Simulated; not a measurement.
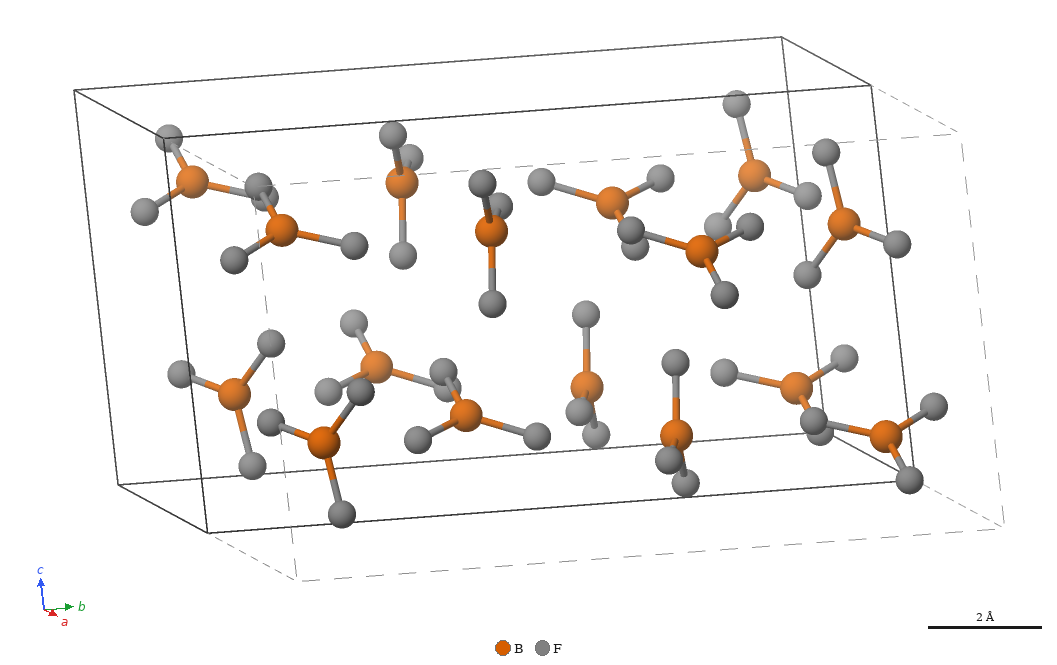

View slightly off an axis, drawn as a ball-and-stick model. The solid box is one conventional unit cell, and 2×1×1 cells are shown. Finite groups of bonded atoms are drawn whole.

Edges and angles: a = 4.576 Å, b = 13.481 Å, c = 7.128 Å, α = 90.00°, β = 108.43°, γ = 90.00°.

The composition is BF3.

> What lies around F?

Each F has one B at about 1.3 Å.

> What are the neighbours of B?

Three F in a trigonal planar arrangement at about 1.3 Å.

> What extended units do the bonds make?

The bonds build separate BF3 groups.

Starting structure: a structure listed in the Materials Project. Earlier steps of the study may have refined or changed the cell and positions. It was run through an electronic-structure code as a DFT input.

Run time: the run behind this (32 atoms in its input) took 3.4 min (wall time) on one thread of Arm Neoverse V1. The host was shared, and the program was a development build.
